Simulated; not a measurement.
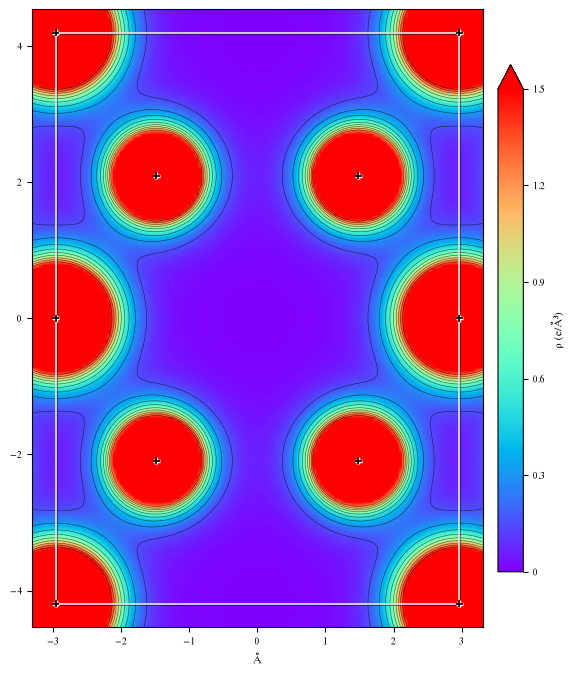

The valence electron density on a plane through atoms (crosses mark nuclei in the plane).

Computed with Kohn-Sham DFT of a periodic cell, PBE, built-in PAW.

Candidates:
A. EuSi, a = 4.54 Å, b = 10.94 Å, c = 3.89 Å, α = 90.00°, β = 90.00°, γ = 90.00°. Space group Cmcm; a cell that goes back to a database of computed crystals (as listed there, or changed since), not necessarily the ambient phase; no Hubbard U on the f states and no spin–orbit coupling; spin-polarised.
B. PbF2, a = 5.93 Å, b = 5.93 Å, c = 5.93 Å, α = 90.00°, β = 90.00°, γ = 90.00°. Space group Fm-3m; computed pressure about 3 GPa in this cell.
C. SnTe, a = 3.90 Å, b = 3.90 Å, c = 3.90 Å, α = 90.00°, β = 90.00°, γ = 90.00°. Space group Pm-3m; a cell that goes back to a database of computed crystals (as listed there, or changed since), not necessarily the ambient phase.

### Which candidate gave the map?

Candidate B: PbF2 on the (011) plane of the conventional cell, which holds Pb and F. Pb–F (2.57 Å): ρ is about 0.25 e/Å³ halfway.

Time and hardware: 3 timed runs behind this (PBE single point; inputs of 2 to 4 atoms) needed 1.8 to 34 s of wall time each, on 1 to 2 threads of Arm Neoverse N1 or Intel Xeon at 2.3 GHz. The hosts were shared, so the times are rough. The program was a development build.
